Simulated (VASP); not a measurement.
```cif
data_structure
_symmetry_space_group_name_H-M 'P 1'
_symmetry_Int_Tables_number 1
_cell_length_a 3.2815
_cell_length_b 3.2815
_cell_length_c 3.2815
_cell_angle_alpha 90.000
_cell_angle_beta 90.000
_cell_angle_gamma 90.000
_cell_volume 35.34
loop_
_atom_site_label
_atom_site_type_symbol
_atom_site_fract_x
_atom_site_fract_y
_atom_site_fract_z
_atom_site_occupancy
Ta1 Ta 0.00000 0.00000 0.00000 1
Ta2 Ta 0.50000 0.50000 0.50000 1
```

Space group Im-3m; a cell that goes back to a database of computed crystals (as listed there, or changed since), not necessarily the ambient phase.

Method: Kohn-Sham DFT of a periodic cell, PBEsol, VASP PAW PBE potentials, recommended in VASP 6.6.1.

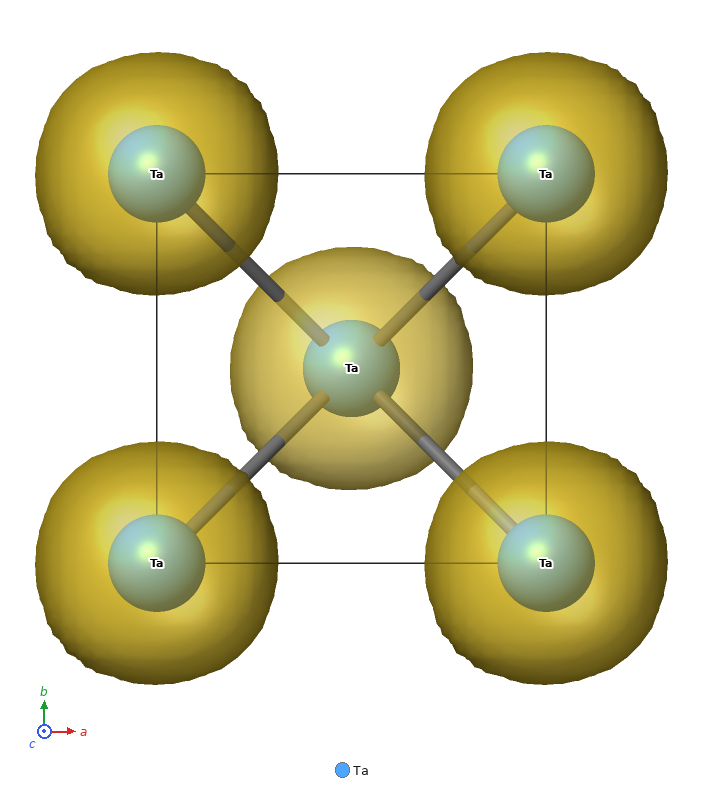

Ta. Isosurface of the valence charge density (pseudo) at 0.5 e/Å³ (yellow), seen along the c axis. Sticks mark near contacts.

In a PAW calculation such maps are meaningful between the atoms, not at the nuclei.

Q: What does this surface tell about the bonding?

A: At this value the density breaks into separate islands; it holds about 65 % of the electrons treated as valence. It bridges none of the near contacts. It is pinched off along the shortest Ta–Ta (2.84 Å) contacts. On the grid the lowest density along these lines, outside the cores, is 0.31 e/Å³ (Ta–Ta, 2.84 Å).

Timing: the PBEsol single point behind this took 30 s (wall time) on one MPI rank of AMD EPYC 9R45 (Zen 5). Launch command: `mpirun -np 1 vasp_std > vasp.out`. The host was shared with other jobs.
